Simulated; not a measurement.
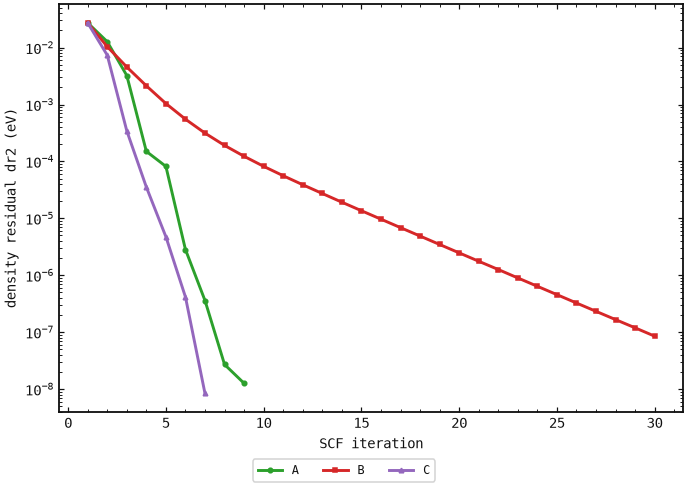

Convergence of one system under several settings.
System: Th (Im-3m, 1 atom in the cell).
Method: DFT, r2SCAN, PAW, plane waves, scalar-relativistic; cutoff 500 eV, 10×10×10 k-mesh, Fermi–Dirac smearing of 0.1 eV.
All start from atomic densities corrected by a trained network.

A: Broyden, beta 0.3, preconditioner local_kerker
B: linear mixing, beta 0.2, no preconditioner
C: default SCF settings

Q: Which runs converged, and in how many iterations?

A: Run C converged in 7 iterations. Run A converged in 9 iterations. Run B converged in 30 iterations.

Q: Which is quickest by iteration count?

A: Run C (default SCF settings), with 7 against 9 for the next.

The converged runs agree in energy within 1 meV per atom.

Timing: 3 timed runs behind this took 2.6 to 4.4 s of wall time each, on 2 threads of Intel Xeon Platinum 8259CL (Skylake/Cascade Lake). The hosts were shared with other jobs. The program was a development build.
